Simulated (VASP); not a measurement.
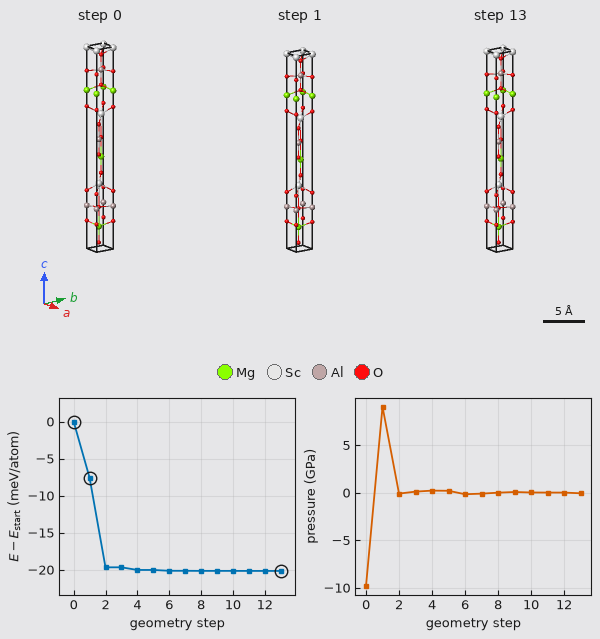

Frames of a relaxation of a crystal of MgScAlO$_{4}$ (set up in R3m), marked on the history of the run. Style: ball-and-stick. Shown: the conventional cell (3 times the calculation's cell), slightly off an axis. Lengths and directions refer to the drawn axes.

The run lets cell and atoms move.

Level of theory: Kohn-Sham DFT of a periodic cell, LDA, VASP PAW LDA potentials, recommended in VASP 6.6.1.

Input file:
```
SYSTEM = MgScAlO4
PREC = Accurate ; ENCUT = 560
EDIFF = 1E-6 ; ISMEAR = -1
SIGMA = 0.05 ; LREAL = .False.
LASPH = .True. ; NELM = 100
ALGO = Fast ; ISIF = 3
LWAVE = .False. ; LCHARG = .False.
GGA = CA ; IBRION = 2
NSW = 40 ; EDIFFG = -0.01
KPAR = 4
```

Run as
```bash
cat potpaw_LDA.64/Mg/POTCAR potpaw_LDA.64/Sc_sv/POTCAR potpaw_LDA.64/Al/POTCAR potpaw_LDA.64/O/POTCAR > POTCAR
mpirun -np 4 vasp_std > vasp.out
```

Describe the path.

Over 13 geometry steps the energy falls by 20.2 meV per atom. The largest force component goes from 0.16 to 0.0098 eV/Å. The pressure goes from −9.79 to −0.05 GPa. The largest move relative to the cell is that of an O atom, 0.013 Å along −c. Largest moves by element: O 0.013 Å, Sc 0.010 Å, Mg 0.009 Å, Al 0.002 Å. The volume changes by −5.6 %, with a = b 3.269 → 3.209 Å (−1.8 %), c 25.070 → 24.541 Å (−2.1 %). Some distances before and after: Sc–Sc 3.269 → 3.209 Å, Mg–O 2.006 → 1.950 Å, O–Sc 2.918 → 2.869 Å, Mg–O 2.403 → 2.358 Å. The space group stays R3m (No. 160). It ran on 4 threads of Intel(R) Xeon(R) Platinum 8488C (Sapphire Rapids), on a shared host. From step 0 to 1: volume −9.5 %, energy −7.6 meV per atom. From step 1 to 13: an O atom moves most (0.02 Å), volume +4.2 %, energy −12.6 meV per atom.

```
step  E − E(0), meV/atom  largest force component, eV/Å  pressure, GPa  volume, Å³/atom
   0                0.00                         0.1601          -9.79           11.045
   1               -7.57                         0.5002           9.05           10.001
   2              -19.67                         0.2018          -0.09           10.441
   3              -19.66                         0.2074           0.12           10.429
   4              -20.02                         0.1116           0.23           10.415
   5              -20.02                         0.1217           0.21           10.414
   6              -20.13                         0.0324          -0.15           10.429
   7              -20.13                         0.0349          -0.09           10.427
   8              -20.14                         0.0202           0.01           10.420
   9              -20.14                         0.0195           0.08           10.418
  10              -20.14                         0.0194           0.03           10.420
  11              -20.15                         0.0111           0.02           10.420
  12              -20.15                         0.0175           0.02           10.420
  13              -20.15                         0.0098          -0.05           10.423
```

Cost: the LDA cell relaxation behind this (7 atoms in its input) took 14 min (wall time) on 4 MPI ranks of Intel Xeon Platinum 8488C (Sapphire Rapids). The machine was shared with other jobs, which can slow a run.
